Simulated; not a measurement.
Run report: Ti₃Al, single-point calculation

The run: single-point calculation of Ti₃Al (Pmma, 16 atoms in the cell). Method and program: DFT PBEsol, scalar-relativistic, plane waves, PAW, no spin polarisation.

The structure derives from an entry of the Crystallography Open Database. It belongs to a series of runs on one base structure; here: the crystal opened by +0.75 A across the cut. Figures and captions count atoms from 1; the log counts them from 0 in places.

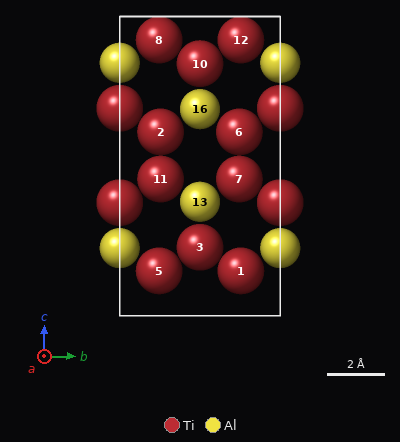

The input geometry (spheres-only view of the cell of the calculation, set on other vectors, along the a axis; atoms are numbered from 1 in the order of the input). An atom can appear more than once, as a periodic image.

The input
```yaml
crystal:
  lattice:
    - [2.8438977389, -4.9257753753, 0.0]
    - [0.0, 0.0, -4.607722049]
    - [9.1812122696, 5.3007753754, 0.0]
  atoms:
    - { symbol: Ti, position: [0.2454667751, 0.75, 0.8504134884] }
    - { symbol: Ti, position: [0.7454667751, 0.75, 0.385785672] }
    - { symbol: Ti, position: [0.5, 0.25, 0.7715713441] }
    - { symbol: Ti, position: [0.0, 0.25, 0.3069435277] }
    - { symbol: Ti, position: [0.7545332249, 0.75, 0.8504134884] }
    - { symbol: Ti, position: [0.2545332249, 0.75, 0.385785672] }
    - { symbol: Ti, position: [0.2545332249, 0.25, 0.5434699607] }
    - { symbol: Ti, position: [0.7545332249, 0.25, 0.0788421443] }
    - { symbol: Ti, position: [0.0, 0.75, 0.622312105] }
    - { symbol: Ti, position: [0.5, 0.75, 0.1576842886] }
    - { symbol: Ti, position: [0.7454667751, 0.25, 0.5434699607] }
    - { symbol: Ti, position: [0.2454667751, 0.25, 0.0788421443] }
    - { symbol: Al, position: [0.5, 0.75, 0.6195037552] }
    - { symbol: Al, position: [0.0, 0.75, 0.1548759388] }
    - { symbol: Al, position: [0.0, 0.25, 0.7743796939] }
    - { symbol: Al, position: [0.5, 0.25, 0.3097518775] }
basis:
  ecutwfc: 420
kpoints:
  mp_grid: { grid: [7, 9, 4] }
hamiltonian:
  xc: pbesol
scf:
  occupations: { method: gaussian, width: 0.15 }
output:
  forces: true
  stress: true
  eigenvalues: true
  write_density: true
  write_potential: true
  elf: true
  volumetric_format: npy
```

Run as:
```bash
dft run input.yaml --threads 2 --pin off --max-ram 5120MiB --backend cpu --events-out ev --progress --plain --runs-dir out
```

What the program printed
```
Engine: dft, x86_64-unknown-linux-gnu
Pseudopotentials: kind: paw
Pseudopotential: Ti, paw, valence charge 12, recommended cutoff 420 eV (normal), Ti.paw
Pseudopotential: Al, paw, valence charge 3, recommended cutoff 420 eV (normal), Al.paw
Functional definition: PBEsol
  exchange = pbesol_x
  correlation = pbesol_c
Crystal: 16 atoms, lattice volume = 277.843 Å³
Basis set: ecut = 420 eV, 5451 PW (Γ), exchange–correlation on 80×64×144 points (8 copies of the dense FFT grid, shifted against one another)
Bands: 94, of which v1, the nominal top of the filled ones, is band 78 counted from 1 (77 counted from 0)
Symmetry: 8 space group operations
Space group: Pmma (ITA 51), of the structure as read, at distance tolerance 6.5e-5 Å
k-points: 60 of 252
Non-local potential: Ti, projectors of the file, l = 0: 3, l = 1: 2, l = 2: 3, l = 3: 1
Non-local potential: Al, projectors of the file, l = 0: 2, l = 1: 2, l = 2: 1
PAW form: soft (Blöchl's): semilocal exchange-correlation on the pseudo side does not see the compensation charge
PAW frozen core: Ti, regenerated for the run's functional, and the local potential with it (the file was generated under x = pbe(κ = 0.804, μ = 0.2195149727645171), c = pbe(β = 0.06672455060314922))
PAW frozen core: Al, regenerated for the run's functional, and the local potential with it (the file was generated under x = pbe(κ = 0.804, μ = 0.2195149727645171), c = pbe(β = 0.06672455060314922))
PAW one-centre angular grid: Ti, 590 points (default); XC on 64 Gauss nodes
PAW one-centre angular grid: Al, 110 points (default); XC on 64 Gauss nodes
Initial density: superposition of atomic densities (neutral atoms: chi_scale 0, normalization atom), corrected by the library's trained network
Initial wavefunctions: pseudopotential atomic-orbital guess
Functional: x = pbesol(κ = 0.804, μ = 0.12345679012345678), c = pbesol(β = 0.046)
SCF iter   1: F=—  HF=-31787.398772 eV  |F-HF|=—  |Δ(HF+E_count)|=         —  Δρ=7.01e-3  dr2=1.05e-1  ethr=1.77e-3  ⟨swp⟩=7.0  Hψ=23634  notcnv=0
preconditioner: auto → Kerker (q_TF=auto, 2.478 Å⁻¹)  [metal: Δε(μ)=0.002 eV  Ē_g=2.907 eV  σ=0.150 eV  W_gap=0.01  n_scr=62 (ndim 8)  ℏωp=17.3 eV  f_vac=0.000  D(μ)=14.98/eV (n_scr^D=138)]
SCF iter   2: F=—  HF=-31787.376120 eV  |F-HF|=—  |Δ(HF+E_count)|=   2.27e-2  Δρ=3.27e-3  dr2=2.40e-2  ethr=6.76e-5  ⟨swp⟩=2.1  Hψ=8066  notcnv=0  defer=12
SCF iter   3: F=—  HF=-31787.371376 eV  |F-HF|=—  |Δ(HF+E_count)|=   4.74e-3  Δρ=7.73e-4  dr2=2.12e-3  ethr=1.54e-5  ⟨swp⟩=2.0  Hψ=6929  notcnv=0  defer=12
SCF iter   4: F=—  HF=-31787.371056 eV  |F-HF|=—  |Δ(HF+E_count)|=   3.20e-4  Δρ=1.89e-4  dr2=1.63e-4  ethr=1.36e-6  ⟨swp⟩=2.0  Hψ=7275  notcnv=0  defer=12
SCF iter   5: F=—  HF=-31787.371029 eV  |F-HF|=—  |Δ(HF+E_count)|=   2.75e-5  Δρ=5.19e-5  dr2=9.85e-6  ethr=1.04e-7  ⟨swp⟩=2.0  Hψ=7327  notcnv=0  defer=12
SCF iter   6: F=—  HF=-31787.370814 eV  |F-HF|=—  |Δ(HF+E_count)|=   2.15e-4  Δρ=1.69e-5  dr2=8.60e-7  ethr=6.32e-9  ⟨swp⟩=2.0  Hψ=7311  notcnv=0  defer=18
SCF iter   7: F=-31787.370814 eV  HF=-31787.370814 eV  |F-HF|=7.11e-8  |Δ(HF+E_count)|=   9.76e-8  Δρ=4.78e-6  dr2=9.01e-8  ethr=6.41e-11  ⟨swp⟩=15.4  Hψ=36629  notcnv=0
SCF 1 converged in 7 iterations: F = -31787.370814 eV  dr2 = 9.01e-8
  greatest PAW one-centre occupation: 0.999 electrons in one spin orbital (limit 2), on the Ti atom at site 10 (counted from 0), in its partial waves of l = 0
```

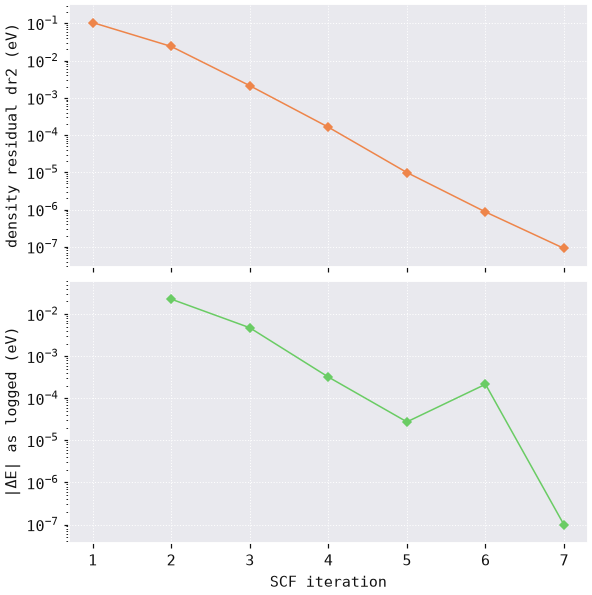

Convergence of the self-consistent field: density residual dr2 and size of the energy change against the SCF iteration. The residual falls at every step.

```
SCF converged after 7 iterations
Free energy (F): -31787.370814 eV
Harris-Foulkes:  -31787.370814 eV  (|F-HF|=7.11e-8)
Internal energy: -31787.199755 eV  (E = F + TS)
E sigma→0 (E₀):  -31787.285284 eV
Entropy (-TS):   -0.171059 eV (-10.691 meV/atom)
Fermi energy:    11.494647 eV
--- Per-component energies (eV) ---
  E_band       = -2040.942702
  E_kinetic    = 3359.410978
  E_local      = -11994.548195  (includes V_loc(G=0)·N_el)
  E_nonlocal   = 159.718855
  E_hartree    = 5035.951974
  E_xc         = -1316.929324
  E_vxc        = -1573.116472  (∫ρ·V_xc dr)
  E_paw        = -14091.852638  (= ΣΔE_a)
  E_vpaw       = -2064.314866  (= ΣTr[D̂ρ^β])
  E_aug_tail   = 0.001403  (compensation charges beyond the density's cutoff)
  E_ewald      = -12940.701975
  E_core_change = 1.749168  (= ΣΔE_core)
  E_smearing   = -0.171059  (= −TS)
  E_closure    = 0.000000  (closes the sum)
  Σ components = -31787.370814   (vs F -31787.370814, Δ=0.00e0)
--- Forces (eV/Å), atoms counted from 1 ---
  atom   1  Ti     1.12308385     0.12869892     0.00000000
  atom   2  Ti    -0.02424122    -0.01310576     0.00000000
  atom   3  Ti     0.50181031     0.28972032     0.00000000
  atom   4  Ti    -0.29467505    -0.17013072     0.00000000
  atom   5  Ti     0.67299846     0.90826969     0.00000000
  atom   6  Ti    -0.02347053    -0.01444063     0.00000000
  atom   7  Ti     0.02424122     0.01310576    -0.00000000
  atom   8  Ti    -1.12308385    -0.12869892     0.00000000
  atom   9  Ti     0.29467505     0.17013072     0.00000000
  atom  10  Ti    -0.50181031    -0.28972032     0.00000000
  atom  11  Ti     0.02347053     0.01444063     0.00000000
  atom  12  Ti    -0.67299846    -0.90826969     0.00000000
  atom  13  Al     0.17224354     0.09944485     0.00000000
  atom  14  Al    -0.63479645    -0.36649990     0.00000000
  atom  15  Al     0.63479645     0.36649990     0.00000000
  atom  16  Al    -0.17224354    -0.09944485     0.00000000
  max |Σ_I F_I| component: 6.94e-16 eV/Å
--- Stress (GPa, compression-positive) ---
       -6.645728      -2.955304       0.000000
       -2.955304      -3.233237       0.000000
        0.000000      -0.000000      -3.007387
  P = ⅓ Tr σ = -4.2955 GPa (-42.955 kbar)
--- Band table (eV; the first three rows and the last of 60) ---
  k-point 0: bands = ["-45.0950", "-45.0873", "-45.0328", "-45.0260", "-44.8624", "-44.8600", "-44.7970", "-44.7381", "-44.7117", "-44.6918", "-44.6849", "-44.6590", "-21.6156", "-21.5964", "-21.5814", "-21.5734", "-21.5483", "-21.5232", "-21.5131", "-21.4920", "-21.4404", "-21.4255", "-21.3942", "-21.3898", "-21.3468", "-21.3362", "-21.3073", "-21.3049", "-21.2726", "-21.2433", "-21.2432", "-21.2129", "-21.1720", "-21.1288", "-21.1212", "-21.1207", "-21.1200", "-21.1070", "-21.0929", "-21.0514", "-21.0072", "-20.9809", "-20.9388", "-20.9132", "-20.9070", "-20.8988", "-20.8413", "-20.8194", "3.8919", "4.8455", "5.7893", "6.5682", "7.8008", "8.3449", "9.0525", "9.0718", "9.2217", "9.3061", "9.4393", "9.4708", "9.5113", "9.5617", "9.7602", "9.8268", "10.0559", "10.1528", "10.2506", "10.4959", "10.5142", "10.5147", "10.5529", "10.6506", "10.6806", "10.7454", "10.7774", "10.9910", "11.0268", "11.4152", "11.6120", "11.6336", "11.9163", "12.0856", "12.1327", "12.1650", "12.2009", "12.2364", "12.2986", "12.3527", "12.3551", "12.6764", "12.8233", "13.0187", "13.2873", "13.3171"]
  k-point 1: bands = ["-45.0949", "-45.0873", "-45.0328", "-45.0260", "-44.8626", "-44.8598", "-44.7970", "-44.7381", "-44.7117", "-44.6918", "-44.6849", "-44.6590", "-21.6133", "-21.5986", "-21.5806", "-21.5688", "-21.5496", "-21.5271", "-21.5153", "-21.4890", "-21.4398", "-21.4255", "-21.3969", "-21.3898", "-21.3470", "-21.3328", "-21.3103", "-21.3080", "-21.2727", "-21.2441", "-21.2432", "-21.2142", "-21.1703", "-21.1287", "-21.1215", "-21.1185", "-21.1156", "-21.1081", "-21.0926", "-21.0487", "-21.0071", "-20.9809", "-20.9393", "-20.9155", "-20.9080", "-20.8989", "-20.8413", "-20.8194", "3.9591", "4.6397", "6.0345", "6.5385", "7.8408", "8.3945", "8.5360", "9.0346", "9.0957", "9.4230", "9.4410", "9.4661", "9.6752", "9.8735", "9.8812", "9.8966", "10.0631", "10.1336", "10.1740", "10.4117", "10.4772", "10.4812", "10.5206", "10.5692", "10.6440", "10.8016", "10.9046", "11.0015", "11.0687", "11.3564", "11.4980", "11.6445", "11.8899", "12.0583", "12.1322", "12.1600", "12.2023", "12.2052", "12.3106", "12.3795", "12.4224", "12.5933", "12.7965", "12.9723", "13.2477", "13.4089"]
  k-point 2: bands = ["-45.0949", "-45.0874", "-45.0328", "-45.0260", "-44.8628", "-44.8596", "-44.7970", "-44.7381", "-44.7117", "-44.6918", "-44.6849", "-44.6590", "-21.6103", "-21.6013", "-21.5797", "-21.5632", "-21.5509", "-21.5322", "-21.5172", "-21.4864", "-21.4392", "-21.4254", "-21.3992", "-21.3899", "-21.3475", "-21.3258", "-21.3193", "-21.3087", "-21.2729", "-21.2449", "-21.2432", "-21.2154", "-21.1686", "-21.1285", "-21.1218", "-21.1159", "-21.1111", "-21.1096", "-21.0923", "-21.0462", "-21.0070", "-20.9809", "-20.9399", "-20.9177", "-20.9093", "-20.8989", "-20.8413", "-20.8194", "4.0667", "4.4315", "6.3333", "6.4250", "8.0467", "8.0645", "8.4682", "8.8517", "9.1275", "9.3744", "9.4398", "9.4889", "9.8689", "9.9664", "10.0002", "10.0375", "10.0625", "10.1448", "10.1980", "10.3088", "10.3620", "10.4706", "10.5605", "10.5672", "10.5814", "10.7102", "10.8524", "11.1808", "11.2031", "11.2433", "11.3887", "11.5868", "11.8804", "12.0545", "12.1308", "12.1555", "12.1748", "12.2034", "12.3234", "12.4564", "12.4707", "12.4868", "12.7693", "12.8732", "13.2839", "13.4294"]
  k-point 59: bands = ["-45.0669", "-45.0656", "-45.0492", "-45.0479", "-44.8660", "-44.8657", "-44.7400", "-44.7248", "-44.7184", "-44.7116", "-44.6973", "-44.6936", "-21.5679", "-21.5623", "-21.5503", "-21.5484", "-21.5085", "-21.4973", "-21.4807", "-21.4657", "-21.4464", "-21.4463", "-21.3908", "-21.3713", "-21.3436", "-21.3409", "-21.3291", "-21.3062", "-21.2890", "-21.2710", "-21.2478", "-21.2327", "-21.2040", "-21.1851", "-21.1373", "-21.1244", "-21.1194", "-21.1099", "-21.0133", "-21.0000", "-20.9950", "-20.9830", "-20.9590", "-20.9425", "-20.9373", "-20.9275", "-20.8946", "-20.8884", "5.8803", "6.1271", "6.2015", "6.3014", "7.6498", "7.6669", "7.8104", "7.9050", "9.0645", "9.1957", "9.3823", "9.4476", "9.5789", "9.6473", "9.6580", "9.8039", "10.0958", "10.1028", "10.2358", "10.3005", "11.0095", "11.0677", "11.1151", "11.1327", "11.1555", "11.2143", "11.3210", "11.3304", "11.3879", "11.4021", "11.5530", "11.5980", "11.6979", "11.7202", "11.9750", "12.0094", "12.1657", "12.1751", "12.2808", "12.2946", "12.3861", "12.3988", "12.6218", "12.6316", "12.7646", "12.7969"]
```

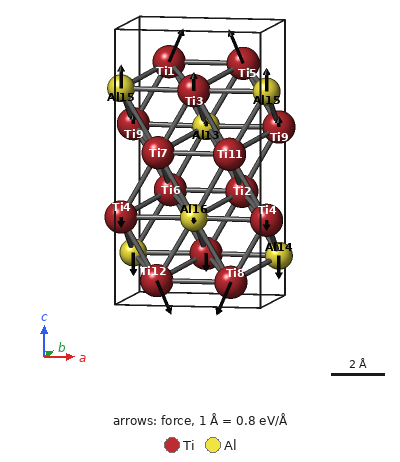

Forces on the atoms as black arrows (ball-and-stick view of the cell of the calculation, seen slightly off an axis; atoms are numbered from 1 in the order of the input); the smallest are left out. The largest act on Ti1, Ti5, Ti8, Ti12 (1.13 eV/Å); Al14, Al15 (0.73 eV/Å); Ti3, Ti10 (0.58 eV/Å); Ti4, Ti9 (0.34 eV/Å). The geometry is not a stationary point of this energy.

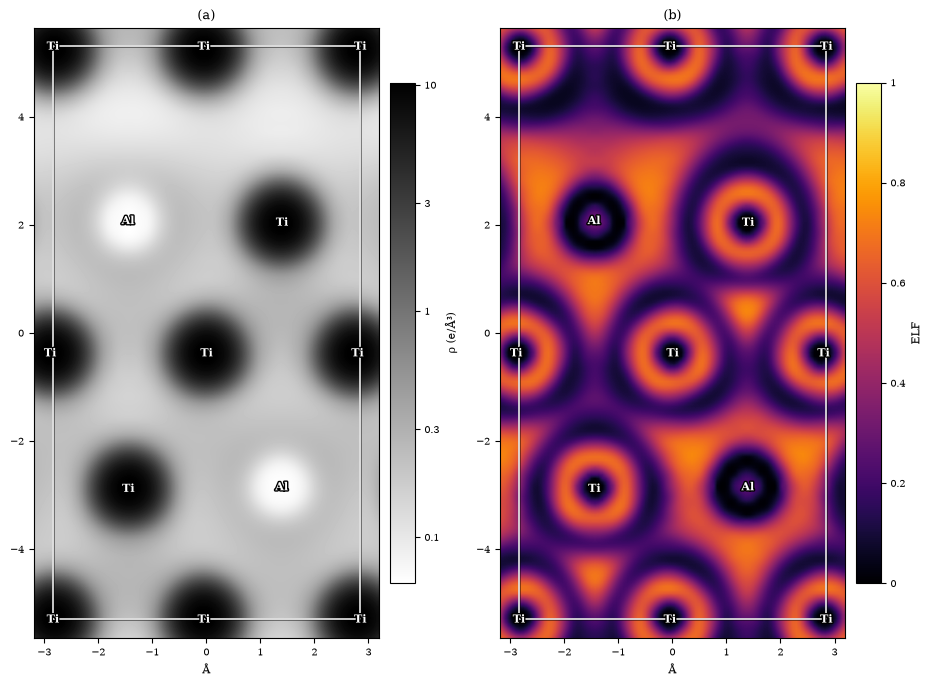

(a) valence charge density (pseudo); (b) ELF on the (100) plane of the conventional cell. Ti–Ti (2.79 Å): the density is about 0.22 e/Å³ at the midpoint; the ELF is about 0.25 at the midpoint (no shared electron pair). Ti–Ti (2.90 Å): ρ at the midpoint is about 0.2 e/Å³; the ELF is about 0.30 at the midpoint; no shared electron pair. Away from the nuclei the density in this plane falls to 0.09 e/Å³ at its lowest. The strong features right at Ti lie inside the PAW spheres (semicore, d or f shells) and say nothing about bonding. In a PAW calculation such maps are meaningful between the atoms, not at the nuclei.

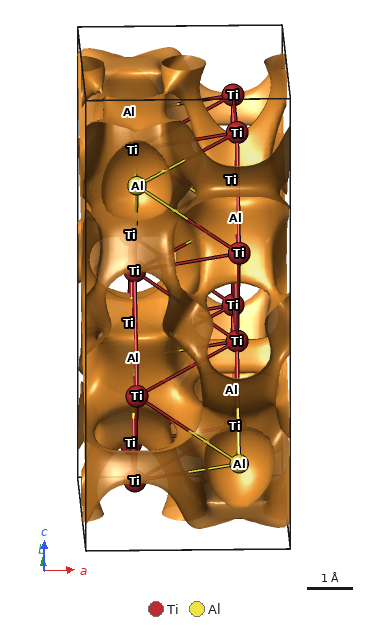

Isosurface of the ELF at 0.5 (orange), seen at an oblique angle. Core shells and regions of very low density are left out. Sticks mark near contacts. The outline is the cell set on symmetry axes. The ELF exceeds this value in one network that runs through the whole crystal, counted in one cell of 16 atoms. Profiles from the grid: Ti–Ti (2.79 Å): the ELF is about 0.25 at the midpoint; no localised pair between them.

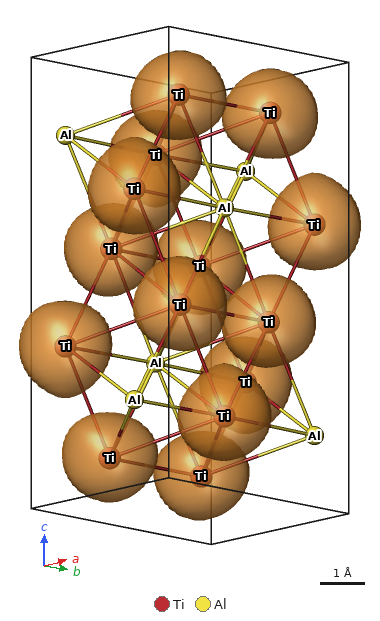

Isosurface of the valence pseudo-density at 0.3 e/Å³ (orange), seen at an oblique angle. Sticks mark near contacts. The outline is the cell set on symmetry axes. At this value the density breaks into separate islands; it holds about 75 % of the electrons treated as valence (semicore included). It is pinched off along the Ti–Ti (2.79 Å), Ti–Al (2.81 Å), Ti–Ti (2.85 Å) and Ti–Ti (2.90 Å) contacts. On the grid the lowest density along these lines, outside the cores, is 0.23 e/Å³ (Ti–Ti, 2.79 Å), 0.21 e/Å³ (Ti–Al, 2.81 Å), 0.2 e/Å³ (Ti–Ti, 2.85 Å) and 0.2 e/Å³ (Ti–Ti, 2.90 Å).

Summary

| quantity | value |
| --- | --- |
| outcome | converged |
| space group (tolerance 0.01 Å) | Pmma (51) |
| electrons treated | 156 |
| free energy | −31787.3708 eV |
| Fermi energy | 11.495 eV |
| gap on the k-point mesh | none (metallic) |
| pressure | −4.30 GPa |
| largest force (length of the vector) | 1.130 eV/Å |
| hardware | 2 threads of AMD EPYC (Zen 5), 32 GiB of memory available, shared host |
| wall time | 21 s (CPU time 42 s) |
| peak memory | 1.4 GiB |
